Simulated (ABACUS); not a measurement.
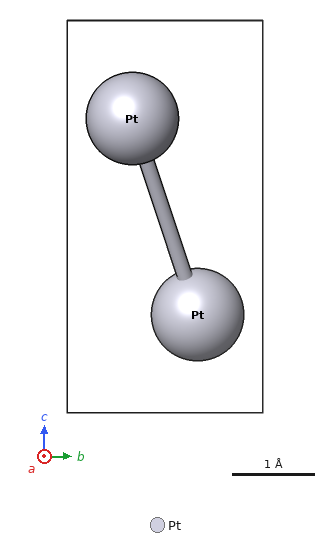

Fig. 1: The input geometry (ball-and-stick view of the cell of the calculation, along the a axis). An atom can appear more than once, as a periodic image. Near neighbours in the periodic cell (some may lie outside the picture): Pt has 12 Pt at 2.76 to 2.88 Å.

Pt: geometry relaxation (part 1 of 5)

Pt (P6₃/mmc, 2 atoms in the cell), computed with Kohn-Sham DFT of a periodic cell, PBE, PseudoDojo NC SR 0.4.1 PBE standard, no spin polarisation (ABACUS 3.10.1).

The structure derives from a Materials Project entry. It belongs to a series of runs on one base structure; here: pressure_kbar = 50.

### The program's output
```
ABACUS v3.10.1

               Atomic-orbital Based Ab-initio Computation at UStc

 ------------------------------------------------------------------------------------

 READING GENERAL INFORMATION
                           global_out_dir = OUT.Pt/
                           global_in_card = INPUT
                               pseudo_dir = ./
                              orbital_dir =
                                    DSIZE = 4
                                    GSIZE = 1

 READING UNITCELL INFORMATION
                                    ntype = 1
                  lattice constant (Bohr) = 1.88973
              lattice constant (Angstrom) = 1

 READING ATOM TYPE 1
                               atom label = Pt
                      L=0, number of zeta = 1
                      L=1, number of zeta = 1
                      L=2, number of zeta = 1
             number of atom for this type = 2

                        TOTAL ATOM NUMBER = 2
DIRECT COORDINATES
    atom                   x                   y                   z     mag                  vx                  vy                  vz
taud_Pt1            0.3333333333        0.6666666667        0.2500000000  0.0000        0.0000000000        0.0000000000        0.0000000000
taud_Pt2            0.6666666667        0.3333333333        0.7500000000  0.0000        0.0000000000        0.0000000000        0.0000000000

                          Volume (Bohr^3) = 213.444
                             Volume (A^3) = 31.6291

 Lattice vectors: (Cartesian coordinate: in unit of a_0)
             +2.76067                  +0                  +0
             -1.38033            +2.39081                  +0
                   +0                  +0            +4.79213
 Reciprocal vectors: (Cartesian coordinate: in unit of 2 pi/a_0)
            +0.362231           +0.209134                  -0
                   -0           +0.418269                  -0
                   +0                  -0           +0.208675
 The esolver type has been set to : ksdft_pw

                PAO radial cut off (Bohr) = 7

 Read in pseudopotential file is Pt.upf
                     pseudopotential type = NC
          exchange-correlation functional = PBE
                 nonlocal core correction = 1
                        valence electrons = 18
                                     lmax = 3
                           number of zeta = 4
                     number of projectors = 8
                           L of projector = 0
                           L of projector = 0
                           L of projector = 1
                           L of projector = 1
                           L of projector = 2
                           L of projector = 2
                           L of projector = 3
                           L of projector = 3
     initial pseudo atomic orbital number = 20

 SETUP THE ELECTRONS NUMBER
            electron number of element Pt = 18
      total electron number of element Pt = 36
            AUTOSET number of electrons:  = 36
                           occupied bands = 18
                                   NBANDS = 22
                                   NLOCAL = 18

%%%%%%%%%%%%%%%%%%%%%%%%%%%%%%%%%%%%%%%%%%%%%%%%%%%%%%%%%%%%%%%%%%%%%%%%%%%%%%%%%%%%%%%%%%%%%%%%%%%%%%%%%%
 Warning: the number of valence electrons in pseudopotential > 10 for Pt: [Xe] 4f14 5d9 6s1
 Pseudopotentials with additional electrons can yield (more) accurate outcomes, but may be less efficient.
 If you're confident that your chosen pseudopotential is appropriate, you can safely ignore this warning.
%%%%%%%%%%%%%%%%%%%%%%%%%%%%%%%%%%%%%%%%%%%%%%%%%%%%%%%%%%%%%%%%%%%%%%%%%%%%%%%%%%%%%%%%%%%%%%%%%%%%%%%%%%

 SETUP THE PLANE WAVE BASIS
 energy cutoff for charge/potential (unit:Ry) = 336
            fft grid for charge/potential = [ 32, 32, 54 ]
                        fft grid division = [ 1, 1, 1 ]
        big fft grid for charge/potential = [ 32, 32, 54 ]
                                     nbxx = 55296
                                     nrxx = 55296

 SETUP PLANE WAVES FOR CHARGE/POTENTIAL
                    number of plane waves = 22229
                         number of sticks = 637

 PARALLEL PW FOR CHARGE/POTENTIAL
     PROC   COLUMNS(POT)             PW
        1            637          22229
 --------------- sum -------------------
        1            637          22229
                            number of |g| = 1115
                                  max |g| = 30.3789
                                  min |g| = 0

----------- Double Check Mixing Parameters Begin ------------
mixing_type: broyden
mixing_beta: 0.7
mixing_gg0: 1
mixing_gg0_min: 0.1
mixing_ndim: 8
----------- Double Check Mixing Parameters End ------------

 LATTICE VECTORS: (CARTESIAN COORDINATE: IN UNIT OF A0)
             +2.76067                  +0                  +0
             -1.38033            +2.39081                  +0
                   +0                  +0            +4.79213
                       right hand lattice = 1
                                   NORM_A = 2.76067
                                   NORM_B = 2.76067
                                   NORM_C = 4.79213
                           ALPHA (DEGREE) = 90
                           BETA  (DEGREE) = 90
                           GAMMA (DEGREE) = 120

 The lattice vectors have been changed (STRU_SIMPLE.cif)

(for optimal symmetric configuration:)
                             BRAVAIS TYPE = 4
                     BRAVAIS LATTICE NAME = 04. Hexagonal cell
                                    ibrav = 4
                                    IBRAV = 4
                                  BRAVAIS = HEXAGONAL CELL
                       LATTICE CONSTANT A = 2.76067
                                C/A RATIO = 1.73586
Original cell was already a primitive cell.
                        ROTATION MATRICES = 24
              PURE POINT GROUP OPERATIONS = 12
                   SPACE GROUP OPERATIONS = 24
                                       C2 = 3
                                       C3 = 2
                                       C4 = 0
                                       C6 = 0
                                       S1 = 3
                                       S3 = 0
                                       S4 = 0
                                       S6 = 2
                              POINT GROUP = D_3d
                                       C2 = 7
                                       C3 = 2
                                       C4 = 0
                                       C6 = 2
                                       S1 = 7
                                       S3 = 2
                                       S4 = 0
                                       S6 = 2
               POINT GROUP IN SPACE GROUP = D_6h

 SETUP K-POINTS
                                    nspin = 1
                   Input type of k points = Monkhorst-Pack(Gamma)
                                   nkstot = 256
                       right hand lattice = 1
(for reciprocal lattice: )
                             BRAVAIS TYPE = 4
                     BRAVAIS LATTICE NAME = 04. Hexagonal cell
                                    ibrav = 4
                       right hand lattice = 1
(for k-lattice: )
                             BRAVAIS TYPE = 4
                     BRAVAIS LATTICE NAME = 04. Hexagonal cell
                                    ibrav = 4
                       right hand lattice = 1
                        ROTATION MATRICES = 24
                               nkstot_ibz = 30
K-POINTS REDUCTION ACCORDING TO SYMMETRY
     IBZ    DIRECT_X    DIRECT_Y    DIRECT_Z  WEIGHT  ibz2bz
       1  0.00000000  0.00000000  0.00000000  0.0039       0
       2 -0.12500000  0.12500000  0.00000000  0.0234       1
       3 -0.25000000  0.25000000  0.00000000  0.0234       2
       4 -0.37500000  0.37500000  0.00000000  0.0234       3
       5  0.50000000  0.50000000  0.00000000  0.0117       4
       6 -0.12500000  0.25000000  0.00000000  0.0234       9
       7 -0.25000000  0.37500000  0.00000000  0.0469      10
       8  0.50000000  0.37500000  0.00000000  0.0469      11
       9  0.50000000  0.25000000  0.00000000  0.0234      18
      10  0.37500000  0.37500000  0.00000000  0.0234      19
      11  0.00000000  0.00000000  0.25000000  0.0078      64
      12 -0.12500000  0.12500000  0.25000000  0.0469      65
      13 -0.25000000  0.25000000  0.25000000  0.0469      66
      14 -0.37500000  0.37500000  0.25000000  0.0469      67
      15  0.50000000  0.50000000  0.25000000  0.0234      68
      16 -0.12500000  0.25000000  0.25000000  0.0469      73
      17 -0.25000000  0.37500000  0.25000000  0.0938      74
      18  0.50000000  0.37500000  0.25000000  0.0938      75
      19  0.50000000  0.25000000  0.25000000  0.0469      82
      20  0.37500000  0.37500000  0.25000000  0.0469      83
      21  0.00000000  0.00000000  0.50000000  0.0039     128
      22 -0.12500000  0.12500000  0.50000000  0.0234     129
      23 -0.25000000  0.25000000  0.50000000  0.0234     130
      24 -0.37500000  0.37500000  0.50000000  0.0234     131
      25  0.50000000  0.50000000  0.50000000  0.0117     132
      26 -0.12500000  0.25000000  0.50000000  0.0234     137
      27 -0.25000000  0.37500000  0.50000000  0.0469     138
      28  0.50000000  0.37500000  0.50000000  0.0469     139
      29  0.50000000  0.25000000  0.50000000  0.0234     146
      30  0.37500000  0.37500000  0.50000000  0.0234     147

                               nkstot now = 30
[... K-POINTS DIRECT COORDINATES: 30 rows ...]

           k-point number in this process = 8
       minimum distributed K point number = 7
[... stars of the k points ...]

[... K-POINTS CARTESIAN COORDINATES: 8 rows ...]

[... K-POINTS DIRECT COORDINATES: 8 rows ...]

 SETUP PLANE WAVES FOR WAVE FUNCTIONS
     energy cutoff for wavefunc (unit:Ry) = 84
              fft grid for wave functions = [ 32, 32, 54 ]
                    number of plane waves = 4031
                         number of sticks = 199

 PARALLEL PW FOR WAVE FUNCTIONS
     PROC   COLUMNS(POT)             PW
        1            199           4031
 --------------- sum -------------------
        1            199           4031

 SETUP NONLOCAL PSEUDOPOTENTIALS IN PLANE WAVE BASIS
 Pt non-local projectors:
 projector 1 L=0
 projector 2 L=0
 projector 3 L=1
 projector 4 L=1
 projector 5 L=2
 projector 6 L=2
 projector 7 L=3
 projector 8 L=3
      TOTAL NUMBER OF NONLOCAL PROJECTORS = 64

 Init Non-Local PseudoPotential table :
 Init Non-Local-Pseudopotential done.

                                     npwx = 2829

 Make real space PAO into reciprocal space.
       max mesh points in Pseudopotential = 701
     dq(describe PAO in reciprocal space) = 0.01
                                    max q = 1841

 number of pseudo atomic orbitals for Pt is 4
WARNING: norm of atomic wavefunction # 3 of atomic type Pt is 0.999881, renormalized
WARNING: norm of atomic wavefunction # 4 of atomic type Pt is 0.997439, renormalized

 -------------------------------------------
 STEP OF RELAXATION : 1
 -------------------------------------------
                                 init_chg = atomic

 PW ALGORITHM --------------- ION=   1  ELEC=   1--------------------------------
 Notice: Threshold on eigenvalues was too large.
 hsover_error=0.36 > DRHO=0.157735
 Origin diag ethr = 0.01
 New diag ethr = 0.000438154

 Density error is 0.162244826355
                          Error Threshold = 0.000438153543514
----------------------------------------------------------
     Energy           Rydberg                 eV
----------------------------------------------------------
 E_KohnSham     -522.3107007783      -7106.4016569575
 E_Harris       -528.0308896735      -7184.2288195689
 E_Fermi        1.6975720033         23.0966520106
----------------------------------------------------------

 PW ALGORITHM --------------- ION=   1  ELEC=   2--------------------------------

 Density error is 0.0285895240119
                          Error Threshold = 0.000450680073209
----------------------------------------------------------
     Energy           Rydberg                 eV
----------------------------------------------------------
 E_KohnSham     -522.3526882118      -7106.9729252975
 E_Harris       -520.0196044501      -7075.2296922269
 E_Fermi        1.5942470101         21.6908433574
----------------------------------------------------------

 PW ALGORITHM --------------- ION=   1  ELEC=   3--------------------------------

 Density error is 0.000500367824743
                          Error Threshold = 7.94153444774e-05
----------------------------------------------------------
     Energy           Rydberg                 eV
----------------------------------------------------------
 E_KohnSham     -522.3595525738      -7107.0663197343
 E_Harris       -522.5796445755      -7110.0608250413
 E_Fermi        1.6256700531         22.1183757900
----------------------------------------------------------

 PW ALGORITHM --------------- ION=   1  ELEC=   4--------------------------------

 Density error is 1.01754511916e-05
                          Error Threshold = 1.38991062428e-06
----------------------------------------------------------
     Energy           Rydberg                 eV
----------------------------------------------------------
 E_KohnSham     -522.3596479946      -7107.0676180005
 E_Harris       -522.3598020002      -7107.0697133542
 E_Fermi        1.6220705873         22.0694025455
----------------------------------------------------------

 PW ALGORITHM --------------- ION=   1  ELEC=   5--------------------------------

 Density error is 7.02386356335e-07
                          Error Threshold = 2.82651421988e-08
----------------------------------------------------------
     Energy           Rydberg                 eV
----------------------------------------------------------
 E_KohnSham     -522.3596504383      -7107.0676512496
 E_Harris       -522.3579459777      -7107.0444608728
 E_Fermi        1.6221351145         22.0702804831
----------------------------------------------------------

 PW ALGORITHM --------------- ION=   1  ELEC=   6--------------------------------

 Density error is 1.01943290127e-07
                          Error Threshold = 1.95107321204e-09
----------------------------------------------------------
     Energy           Rydberg                 eV
```

Cost: the PBE cell relaxation behind this (2 atoms in its input) took 40 s on 4 MPI ranks of Intel Xeon Platinum 8488C (Sapphire Rapids). The host was shared with other jobs, which can slow a run.
